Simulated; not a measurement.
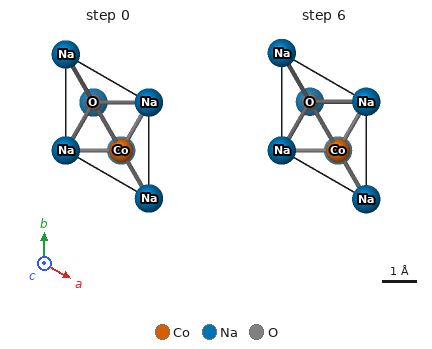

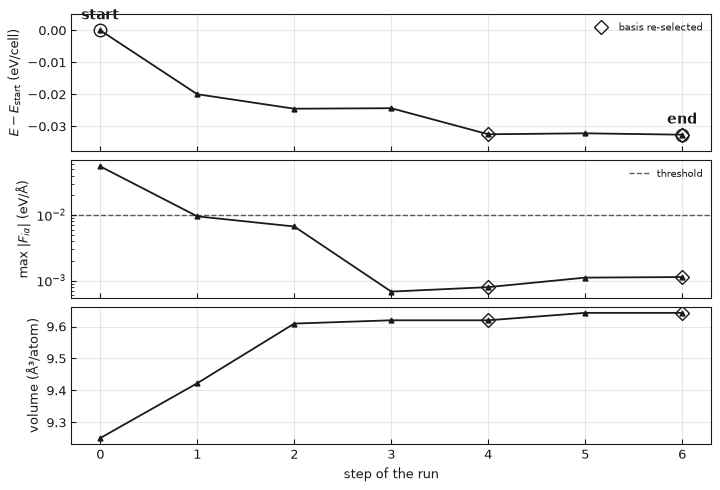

First and last geometry of a relaxation of a crystal of NaCoO2 (set up in R-3m), with the history of the run. Style: ball-and-stick. Shown: the conventional cell (3 times the calculation's cell), along the c axis. Lengths and directions refer to the drawn axes.

The run lets cell and atoms move.

These are results of Kohn-Sham DFT of a periodic cell, PBE, built-in PAW, not measurements.

Input file:
```yaml
crystal:
  lattice:
    - [1.4406845822, 0.8317796313, 5.146655142]
    - [-1.4406845822, 0.8317796313, 5.146655142]
    - [0.0, -1.6635592627, 5.146655142]
  atoms:
    - { symbol: Co, position: [0.5, 0.5, 0.5], spin: 2.0 }
    - { symbol: Na, position: [0.0, 0.0, 0.0] }
    - { symbol: O, position: [0.76940706, 0.76940706, 0.76940706] }
    - { symbol: O, position: [0.23059294, 0.23059294, 0.23059294] }
hamiltonian:
  xc: pbe
  pseudopotentials: { kind: paw }
magnetization:
  spin_polarized: true
kpoints:
  mp_grid: { grid: [11, 11, 11] }
scf:
  occupations: { method: fermi_dirac, width: 0.05 }
output:
  forces: true
  stress: true
  eigenvalues: true
  write_density: true
  write_potential: true
  elf: true
  volumetric_format: npy
relax:
  f_tol: 0.01
  max_steps: 40
  cell: { stress_tol: 0.05 }
```

Run as
```bash
dft run input.yaml --threads 2 --pin off --max-ram 5632MiB --backend cpu --events-out ev --progress --plain --runs-dir out
```

Question: What do the curves and the structures tell?

Answer: It converged. Over 4 accepted moves (6 points after the start) the energy falls by 32.6 meV per cell of the calculation. The largest force component goes from 0.055 to 0.0011 eV/Å. Pressure: 6.40 GPa at the start and 0.03 GPa at the end. The SCF was repeated twice at an unchanged geometry on a basis and grid sized afresh for the cell, which shifted the energy by 8.1 meV per cell of the calculation at most. The largest moves relative to the cell, 0.020 Å, are those of O atoms. Na and Co stay in place. The volume changes by +4.2 %, with a = b 2.881 → 2.927 Å (+1.6 %), c 15.440 → 15.595 Å (+1.0 %). Near-neighbour distances that change, for instance: Na–Na 2.881 → 2.927 Å, Na–O 2.299 → 2.342 Å, Co–O 1.934 → 1.952 Å. The space group stays R-3m (No. 166). The program noted that the starting moments weren't kept. Cost: 46 s on 2 threads of Intel(R) Xeon(R) Platinum 8488C (Sapphire Rapids) (shared host), peak memory 0.57 GiB.

Limits of the set-up: only the magnetic order of this start and cell was tried (total moment 0.0 μB per cell).
